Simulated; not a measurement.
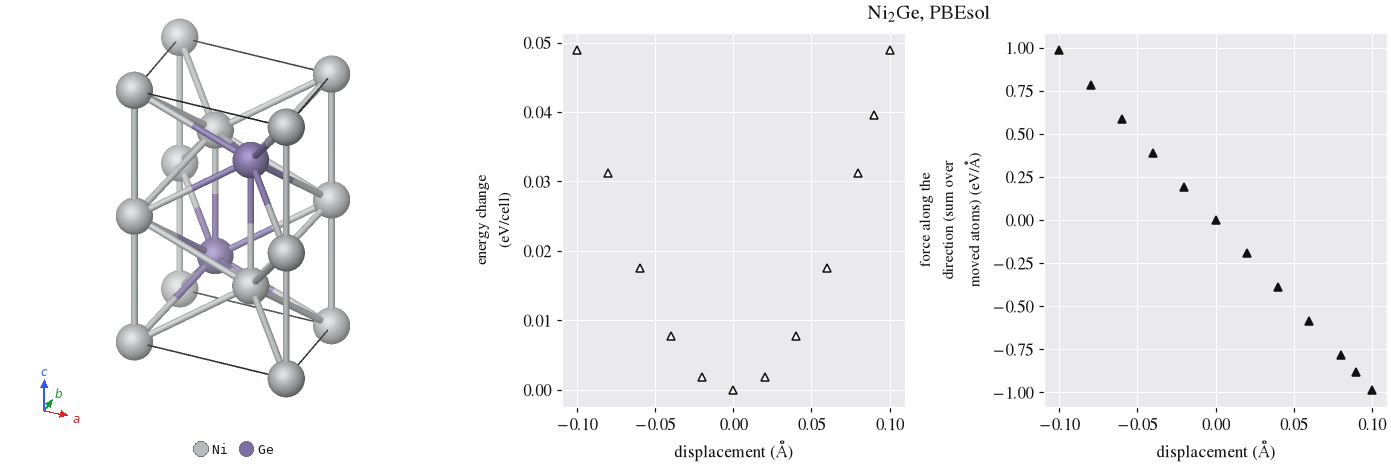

The figure shows the energy change and force along the direction (sum over moved atoms) against displacement for Ni₂Ge, space group P6_3/mmc (No. 194). The cell is drawn beside the plot.

The given structure:
```xyz
6
Lattice="3.9720 0.0000 0.0000 -1.9860 3.4398 0.0000 0.0000 0.0000 5.0141" Properties=species:S:1:pos:R:3 pbc="T T T"
Ni    1.9860    1.1466    1.2535
Ni    0.0000    2.2932    3.7605
Ni    0.0000    0.0000    0.0000
Ni    0.0000    0.0000    2.5070
Ge    1.9860    1.1466    3.7605
Ge    0.0000    2.2932    1.2535
```

Calculation: one atom of a crystal moved along a line, all else fixed, by plane-wave density functional theory with PAW datasets, free energies less that of the undisturbed cell; scalar-relativistic. Level: PBEsol, no spin polarisation.

wave cutoff 420 eV; k mesh 12×12×10; occupations Gaussian; smearing width 0.15 eV; k shift (0, 0, 0) (mesh steps); start relaxed; moved atom 3; direction (0, 0, −1) (Cartesian unit vector).

The points at displacement −0.08, −0.04, 0.02, 0.06 and 0.1 follow from computed ones by symmetry.

Does the undistorted structure sit at the bottom of the curve?

Answer. Yes: the energy rises on both sides of the starting structure, which is therefore a minimum along this path.

What does the force along the direction (sum over moved atoms) do across the range?

Answer. It falls from 0.98 eV/Å at displacement −0.10 Å to −0.98 eV/Å at 0.10 Å, and changes sign near 0.00 Å.

What does the calculation give for the harmonic force constant k (E = k x²/2 near the start)?

Answer. 9.7 eV/Å².

Note: no spin polarisation, a magnetic state may lie lower.

Time and hardware: 7 of the runs behind this (PBEsol single point; inputs of 6 atoms) needed 27 to 63 s of wall time each (median 48 s), on one thread of Intel Xeon Platinum 8375C (Ice Lake). Launch command: `dft run input.yaml --threads 1 --pin off --max-ram 2560MiB --backend cpu --events-out ev --progress --plain --runs-dir out`. The hosts were shared, and the program was a development build.
